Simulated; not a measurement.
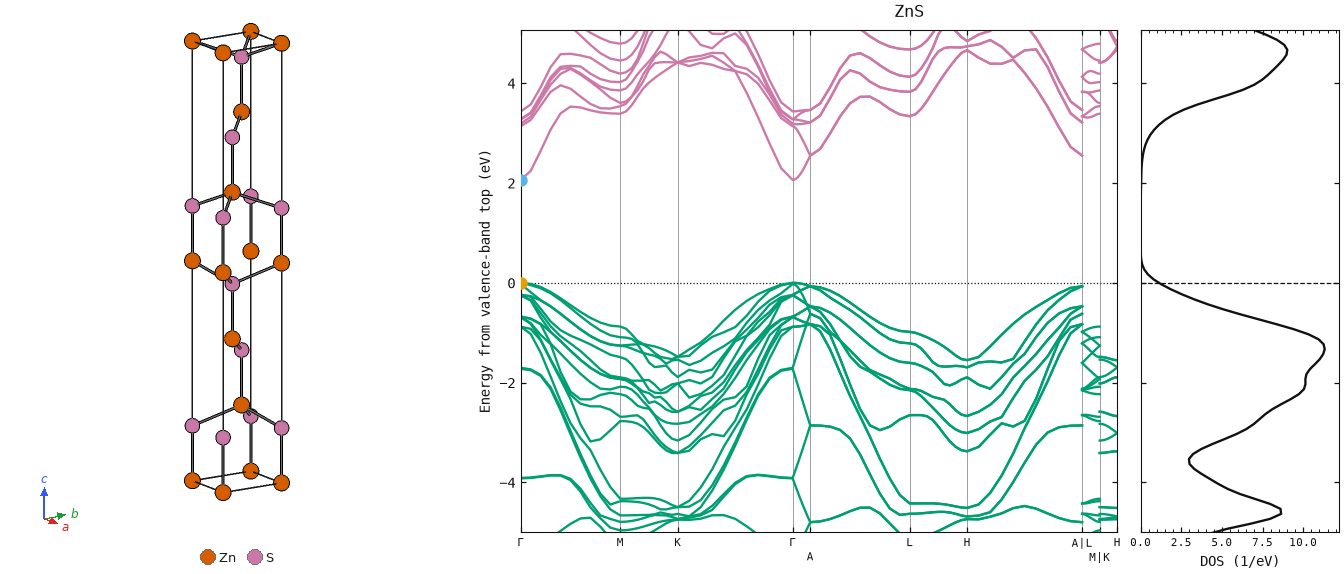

What does this figure show?

Band structure and density of states of ZnS, space group P6_3mc (No. 186), 12 atoms in the cell (a = 3.812 Å, c = 18.690 Å (hexagonal axes)), beside the structure. Level of theory: rPW86-PBE, built-in PAW, no spin polarisation, no spin-orbit coupling, 8×8×2 k mesh, 420 eV cutoff. Energies are counted from the top of the valence band. The DOS curve is built from the levels of the k mesh with Gaussians 0.55 eV wide, which also blur the band edges; ripples of that width can come from the mesh.

The material is gapped. The gap along this path is 2.06 eV and direct: both edges lie at Γ. At A the top valence band lies only 0.07 eV lower. Two bands meet at the valence-band top at Γ: it is doubly degenerate (spin aside). The next level lies only 0.02 eV lower. The top valence band spans 1.5 eV and the lowest conduction band 2.6 eV. The direct gaps are 6.21 eV at H, 5.90 eV at K and 2.06 eV at Γ.

The cell's inner coordinates are idealised or old. The PAW data sets were made with another functional. LDA, GGA and most meta-GGA functionals understate gaps. The cell is at 5 GPa in this functional.

Time and hardware: the rPW86-PBE band structure behind this (12 atoms in its input) needed 77 s of wall time on 2 threads of Arm Neoverse V2, with a peak memory of 1.2 GiB. The command was `dft run input.yaml --threads 2 --pin off --max-ram 5120MiB --backend cpu --events-out ev --progress --plain --runs-dir out`. The host was shared, and the program was a development build.
